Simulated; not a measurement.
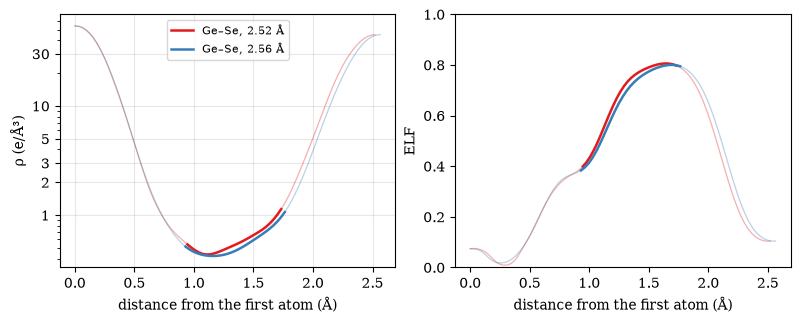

The picture shows: GeSe. Valence charge density (pseudo) and electron localisation function along straight lines between neighbouring atoms. Thin, pale parts lie inside the atomic spheres.

Space group Pnma.

The calculation used Kohn-Sham DFT of a periodic cell, RPBE with D3(BJ), built-in PAW.

The density is the valence pseudo-density of a PAW calculation; it isn't the true density close to the nuclei.

Compare the contacts.

Answer. Ge–Se (2.52 Å): ρ at the midpoint is about 0.49 e/Å³, with its minimum of 0.44 e/Å³ about 1.1 Å from Ge; the ELF is about 0.70 at the midpoint.
Ge–Se (2.56 Å): the density is about 0.44 e/Å³ at the midpoint; the ELF is about 0.70 at the midpoint.

Time and hardware: the RPBE+D3(BJ) single point behind this (8 atoms in its input) needed 20 s of wall time on 2 threads of Arm Neoverse V1, with a peak memory of 0.66 GiB. The host was shared, so the time is rough. The program was a development build.
